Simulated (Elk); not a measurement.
**A series of single points on Sn**

System: Sn (1 atom in the cell).
Method: Kohn-Sham DFT of a periodic cell, PBEsol, APW+lo converged, no spin polarisation (Elk 11.2.3 (patched build)).

The 6 runs differ only in the geometry, by an even scaling of the cell at fixed fractional positions. The structure derives from a Materials Project entry.

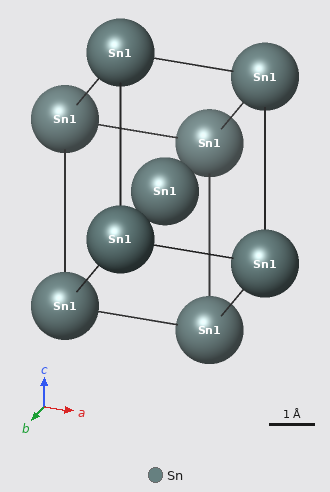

Figure 1. The structure of run 4 (spheres-only view of the cell 2 times as large as that of the calculation, set on its symmetry axes, seen at an oblique angle; atoms are numbered from 1 in the order of the input). An atom can appear more than once, as a periodic image.

**Input of run 4**
```
tasks
  0

xctype
  22

rgkmax
  10.0

gmaxvr
  20.0

lmaxapw
  10

lmaxo
  10

nrmtscf
  1.5

nxlo
  2

lorbcnd
  .true.

nempty
  8

epspot
  1e-06

epsengy
  1e-05

maxscl
  120

stype
  3

swidth
  0.001837466

tforce
  .true.

sppath
  './'

avec
  -3.28429367420 3.37751871259 4.44809056664
  3.28429367420 -3.37751871259 4.44809056664
  3.28429367420 3.37751871259 -4.44809056664

atoms
  1
  'Sn.in'
  1
  0.0000000000 0.0000000000 0.0000000000   0.000 0.000 0.000

ngridk
  11 11 11
```

Command:
```bash
OMP_NUM_THREADS=2 elk
```

Run 3 differs from it as follows:
```diff
-  -3.28429367420 3.37751871259 4.44809056664
-  3.28429367420 -3.37751871259 4.44809056664
-  3.28429367420 3.37751871259 -4.44809056664
+  -3.24078797323 3.33277809732 4.38916852208
+  3.24078797323 -3.33277809732 4.38916852208
+  3.24078797323 3.33277809732 -4.38916852208
```

**Results, with one run withheld**

```tsv
run	volume per atom (Å³)	free energy per atom, from the lowest run given (meV)
1	26.953	0.00
2	27.526	4.75
3	28.100	?
4	29.247	38.75
5	29.820	55.46
6	30.394	74.30
```

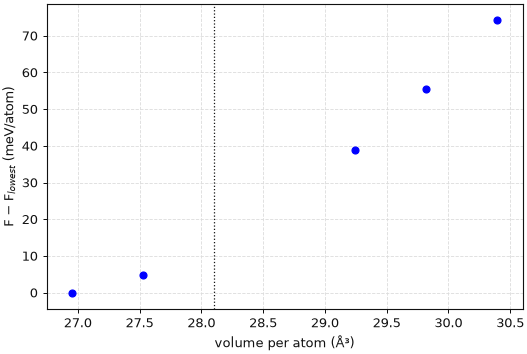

Figure 2. Free energy per atom of the runs given; the dotted line marks run 3.

Fit the runs given and predict run 3.

A cubic polynomial in V^(−2/3) (the Birch–Murnaghan form), fitted to the 5 runs given, misses them by at most 0.02 meV per atom. With x = V^(−2/3) − 0.10659 Å⁻², it reads F = 25.947 − 9313.8 x + 7.8976e+05 x² + 2.8689e+06 x³ (meV per atom). At run 3 it gives 13.06 meV per atom, and the run itself gives 13.07. The fit has no minimum inside this range.

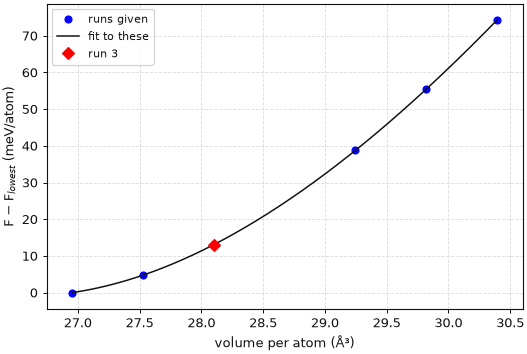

Figure 3. The fit and the withheld run.

**End of the output (run 3)**
```
[...]
 Madelung                    :     -7506.9808729850
 xc potential                :     -213.73144771599
 exchange                    :     -159.51483641461
 correlation                 :     -3.0492816487598
 electron entropic           :    -0.13276988323269E-03
 total energy                :     -6176.3495616285



Charges :
 core                        :    30.00000000
 valence                     :    20.00000000
 interstitial                :    1.974437134
 muffin-tins (core leakage)
  species : 1 (Sn)
   atom 1                    :    48.02556287     (  0.6528641169E-04)
 total in muffin-tins        :    48.02556287
 total calculated charge     :    49.99993475
 total charge                :    50.00000000
 error                       :   0.6524751849E-04

┌──────────────────────────────┐
│ Self-consistent loop stopped │
└──────────────────────────────┘

Wrote STATE.OUT

Warning : forces can be off the total's slope at a low rgkmax or by a GGA

Forces :
 species :    1 (Sn)
  atom :    1
   Hellmann-Feynman          :     0.00000000    0.00000000    0.00000000
   IBS                       :     0.00000000    0.00000000   -0.00000000
   total force               :     0.00000000    0.00000000    0.00000000
   total magnitude           :     0.00000000
```

The program warns: forces can be off the total's slope: 2 to 8 per cent in diamond at rgkmax 7 and under, 4e-4 Ha/bohr in iron by PBE: check them with a larger rgkmax.

Time and hardware: 6 timed runs behind this (PBEsol equation of state) took 66 to 75 s of wall time each (median 70 s), on 2 threads of Arm Neoverse V2. The hosts were shared, so the times are rough.
